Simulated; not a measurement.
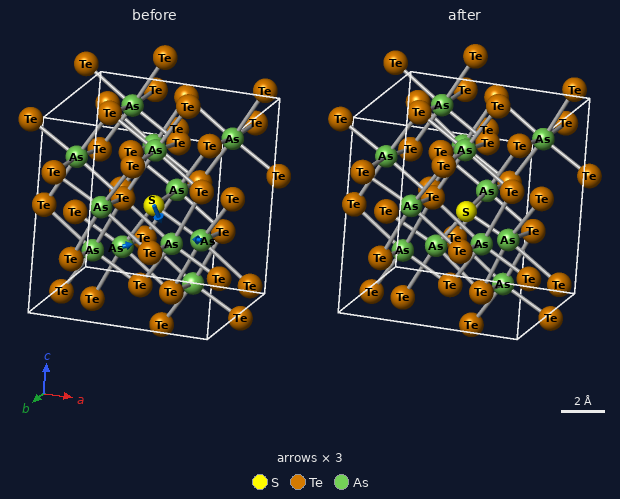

The structure of a defect cell of composition Te17As12S before (left) and after (right) a relaxation, at one scale. The blue arrows give the displacements, 3 times their true length.

Style: ball-and-stick. Shown: the cell of the calculation (origin shifted), from a free direction.

Case: S on a Te site (i), charge +0, atoms relaxed at the host's cell.

All numbers below come from DFT PBEsol, scalar-relativistic, plane waves, PAW. Settings: plane-wave cutoff 420 eV; k-point mesh 2 × 2 × 2; occupations gaussian; smearing width 0.02 eV; mesh shifted by (0.5, 0.5, 0.5); no spin polarisation; atoms relaxed in a fixed cell; force threshold 0.025 eV/Å; at most 45 steps.

> What changed between the two?

The S atom moves most: 0.37 Å along [1 1 −1]. By element the largest moves are S 0.37 Å, As 0.17 Å, Te 0.06 Å. The cell stays as it was. Near-neighbour distances that change, for instance: As–S 2.761 → 2.396 Å, As–S 2.924 → 2.764 Å, As–Te 3.126 → 3.042 Å, As–Te 2.761 → 2.841 Å. Among the angles between lasting bonds that change: As–S–As 93.6° → 100.7°, As–Te–As 80.2° → 74.7°, S–As–Te 93.6° → 98.8°. Over 6 accepted moves (7 points after the start) the energy falls by 0.517 eV per cell of the calculation. The largest force component goes from 1.2 to 0.025 eV/Å. The line search rejected the trial step at point 5 of the run, counted from 0.

The PBEsol relaxation behind this (30 atoms in its input) took 1.7 min (wall time) on 4 threads of Intel Xeon 6975P-C (Granite Rapids), with a peak memory of 3.2 GiB. The command was `dft run input.yaml --threads 4 --pin off --max-ram 10240MiB --backend cpu --events-out ev --progress --plain --runs-dir out`. The machine was shared with other jobs. The program was a development build.
